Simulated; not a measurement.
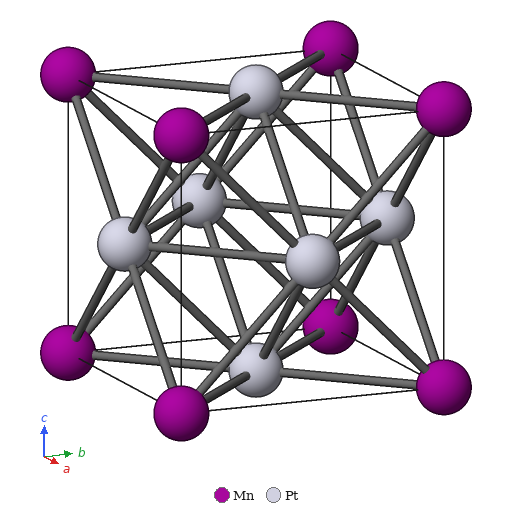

System: MnPt₃, space group Pm-3m (No. 221). The picture shows the cell.

Structure:
```yaml
crystal:
  lattice:
    - [3.89700, 0.00000, 0.00000]
    - [0.00000, 3.89700, 0.00000]
    - [0.00000, 0.00000, 3.89700]
  atoms:
    - { symbol: Mn, position: [0.00000, 0.00000, 0.00000] }
    - { symbol: Pt, position: [0.00000, 0.50000, 0.50000] }
    - { symbol: Pt, position: [0.50000, 0.00000, 0.50000] }
    - { symbol: Pt, position: [0.50000, 0.50000, 0.00000] }
```

Calculation: several magnetic starts of one crystal ranked with cell and atoms relaxed in each order, signs over the magnetic atoms (u up, d down), a propagation vector with a half doubling the cell with reversed moments; plane-wave DFT of a periodic cell. Level: PBE.

cell charge 0 e; exact exchange fraction 0; potentials PAW default; wave cutoff 420 eV; k mesh 12x12x12; k shift none; occupation rule Gaussian; occupation width 0.1 eV.

The k mesh is that of the cell as given; doubled cells use half as many points along the doubled vectors; key: 1 = non-magnetic; 2 = ferromagnetic; 3 = antiferromagnetic doubled q=(0 1/2 1/2).

Predict the energy above the lowest of each magnetic start.

Among these starts the lowest is no. 2; the next, no. 3, is 8 meV/atom higher.

```
magnetic start  energy above the lowest (meV/atom)  largest site moment (μB)        final order
         no. 1                                 371                     0.000       non-magnetic
         no. 2                                   0                     3.795      ferromagnetic
         no. 3                                   8                     3.790  antiferromagnetic
```

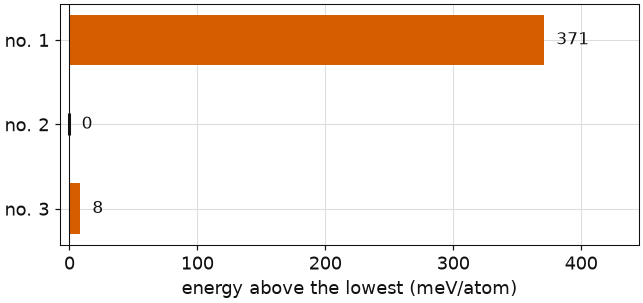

Time and hardware: 3 timed runs behind this (PBE cell relaxation; inputs of 4 to 8 atoms) needed 57 s to 11 min of wall time each, on one thread of Arm Neoverse V1. Launch command: `dft run input.yaml --threads 1 --pin off --max-ram 2560MiB --backend cpu --events-out ev --progress --plain --runs-dir out`. The hosts were shared, so the times are rough. The program was a development build.
